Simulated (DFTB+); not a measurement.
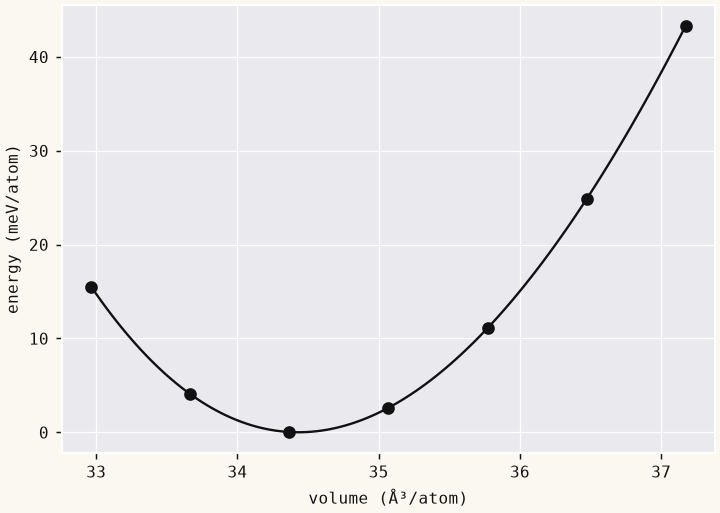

The figure shows the energy against volume.

Calculation (DFTB+ 25.1): tight-binding or semiempirical theory, no spin polarisation; energies at scaled volumes of the given cell, shape and fractions fixed, counted from the fit's minimum, third-order Birch-Murnaghan fit. Level: GFN1-xTB.

> For which of these solids was it computed?
A. Bi, R-3m (No. 166)
B. HfTe₂, P-3m1 (No. 164)
C. WS₂, R3m (No. 160)

A, Bi: energy from 0.03 meV/atom to 43.32 meV/atom, V0 34.43 Å³/atom, B0 73.3 GPa. The others give: HfTe₂, energy from 0.02 meV/atom to 23.14 meV/atom, V0 33.09 Å³/atom, B0 30.2 GPa; WS₂, energy from 0.43 meV/atom to 70.60 meV/atom, V0 18.23 Å³/atom, B0 151 GPa.

For Bi, limits of the calculation: coarse k mesh; older periodic electrostatics; spin-orbit coupling left out, heavy elements; the atomic fractions, and in a volume scan the shape, are frozen while scaling, which makes layered, chain and framework solids too stiff.

For HfTe₂, limits of the calculation: older periodic electrostatics; the atomic fractions, and in a volume scan the shape, are frozen while scaling, which makes layered, chain and framework solids too stiff.

For WS₂, limits of the calculation: older periodic electrostatics; the atomic fractions, and in a volume scan the shape, are frozen while scaling, which makes layered, chain and framework solids too stiff.

Cost: 24 timed runs behind this needed 0.05 to 84 s of wall time each (median 2.5 s), on one thread of AMD EPYC 9R45 (Zen 5) or Intel Xeon 6975P-C (Granite Rapids). Launch command: `dftb+ > dftb.out`. The hosts were shared with other jobs.
